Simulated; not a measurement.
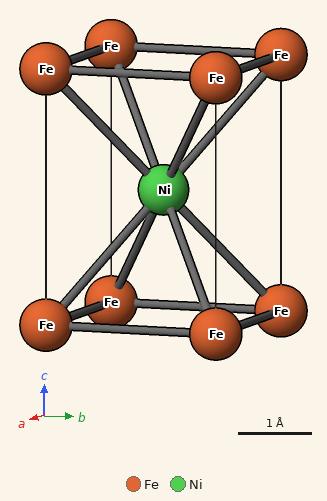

Phonons of solid FeNi, at the zone centre. A ball-and-stick model of the cell of the calculation, seen slightly off an axis.

Method: DFT PBE, scalar-relativistic, plane waves, PAW. (plane-wave cutoff 420 eV; k-point mesh 22 × 22 × 16; occupations gaussian; smearing width 0.2 eV; collinear spin)

The frequencies depend somewhat on the k-mesh and the smearing.

Which optical modes does it have, at what frequencies, and is it stable there?

Answer. The calculation's cell holds 2 atoms, so there are 3 optical modes, in 2 levels. The optical modes span E_u + A₂u. No level is unstable.

| level | symmetry | frequency (cm⁻¹) | activity |
| --- | --- | --- | --- |
| 1 | E_u | 202 | infrared-active |
| 2 | A₂u | 286 | infrared-active |

The crystal is a metal, so free carriers screen the infrared response.

The modes drawn as arrows (one member of each degenerate set):

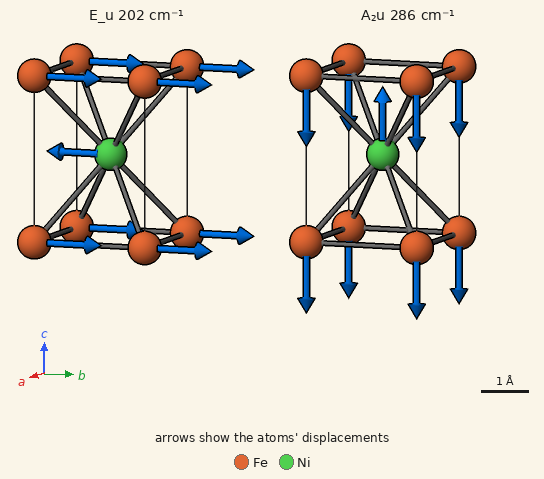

Run time: the PBE phonon run behind this took 16 min of wall time on one thread of Intel Xeon at 2.7 GHz, with a peak memory of 2.2 GiB. The host was shared, so the time is rough. The program was a development build.
